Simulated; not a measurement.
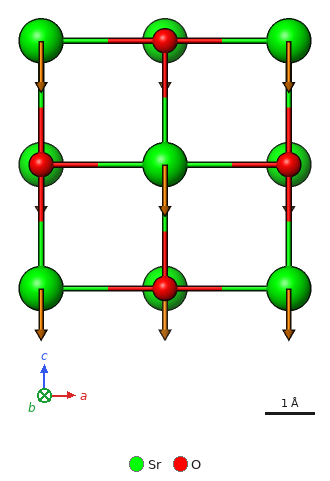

A scan of a crystal of SrO (Fm-3m): the whole Sr sublattice is shifted rigidly, towards the nearest copy of atom 2 (O) at 2.570 Å, all else fixed. The picture shows the reference cell. The orange arrows give the direction of positive displacement. The picture is a ball-and-stick view of the conventional cell (4 times the calculation's cell), seen along the b axis. Lengths and directions refer to the drawn axes.

Theory: DFT r2SCAN, scalar-relativistic, plane waves, PAW. Settings: plane-wave cutoff 500 eV; k-point mesh 8 × 8 × 8; occupations gaussian; smearing width 0.05 eV; no spin polarisation. Energies (free energies at the smearing named) are counted from the cell as listed in its source, which wasn't relaxed.

The input:
```yaml
crystal:
  lattice:
    - [0.0, 2.5698, 2.5698]
    - [2.5698, 0.0, 2.5698]
    - [2.5698, 2.5698, 0.0]
  atoms:
    - { symbol: Sr, position: [0.0, 0.0, 0.0] }
    - { symbol: O, position: [0.5, 0.5, 0.5] }
basis:
  ecutwfc: 500
kpoints:
  mp_grid: { grid: [8, 8, 8] }
hamiltonian:
  xc: r2scan
scf:
  occupations: { method: gaussian, width: 0.05 }
output:
  forces: true
  stress: true
  eigenvalues: true
```

Run as
```bash
dft run input.yaml --threads 1 --pin off --max-ram 2560MiB --backend cpu --events-out ev --progress --plain --runs-dir out
```

### Predict the energy profile (the displacement: −0.1000, −0.0750, −0.0500, −0.0250, 0.0000, 0.0125, 0.0250, 0.0375, 0.0500, 0.0625, 0.0750, 0.0875, 0.1000 Å).

```csv
displacement (Å),ΔE (meV/cell)
−0.1000,12.6
−0.0750,7.0
−0.0500,3.1
−0.0250,0.8
0.0000,0.0
0.0125,0.2
0.0250,0.8
0.0375,1.7
0.0500,3.1
0.0625,4.8
0.0750,7.0
0.0875,9.6
0.1000,12.6
```

Points that are alike by symmetry were computed once.

The lowest computed point lies at the displacement 0.00 Å (0.0 meV/cell). The end points stand at 12.6 meV/cell (−0.10 Å) and 12.6 meV/cell (0.10 Å). A fit over the points gives a curvature at zero of about 2.4 eV/Å² per cell. The well is symmetric. At the highest point the shortest interatomic distance is 2.47 Å, against 2.57 Å in the reference. The distortion takes the space group from Fm-3m to I4mm.

Timing: 7 of the runs behind this (r2SCAN single point; inputs of 2 atoms) took 2 to 6.8 s of wall time each (median 5.1 s), on one thread of Arm Neoverse V2. The hosts were shared with other jobs. The program was a development build.
